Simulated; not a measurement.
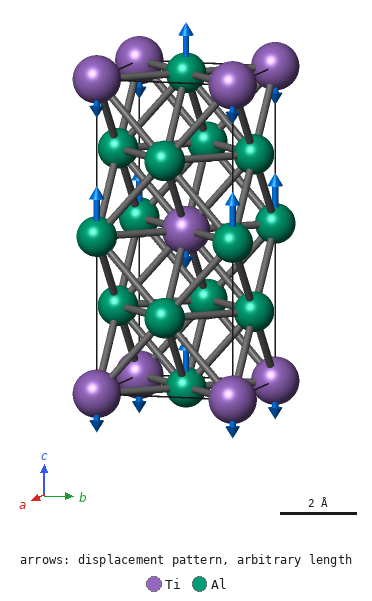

Phonons of solid TiAl$_{3}$ relaxed at 7 GPa, at the zone centre. The optical levels lie at 222, 251 (×2), 282, 362, 373 (×2), 377 (×2) cm⁻¹. One mode is drawn. The blue arrows give the relative displacements of the atoms. The picture is a ball-and-stick view of the conventional cell (2 times the calculation's cell), seen slightly off an axis. Lengths and directions refer to the drawn axes.

Level of theory: DFT PBEsol, scalar-relativistic, plane waves, PAW. Set-up: plane-wave cutoff 420 eV; k-point mesh 16 × 16 × 16; occupations fermi dirac; smearing width 0.15 eV; target pressure 7 GPa; no spin polarisation.

The frequencies depend somewhat on the k-mesh and the smearing.

Q: To which level does it belong?

A: The level at 222 cm⁻¹. This is the A₂u mode, the lowest optical level, infrared-active by symmetry. The Al (4d) atoms stay at rest; the Al (2b) sublattice moves against the Ti sublattice, along c; the kinetic energy is shared as Al 64 %, Ti 36 %. In this calculation the crystal has no gap, so free carriers would screen its infrared response.

Timing: the PBEsol phonon run behind this took 4.3 min (wall time) on one thread of Intel Xeon Platinum 8488C (Sapphire Rapids), with a peak memory of 2.1 GiB. Launch command: `dft run input.yaml --threads 1 --pin off --max-ram 3072MiB --backend cpu --events-out ev --progress --plain --runs-dir out`. The host was shared, so the time is rough. The program was a development build.
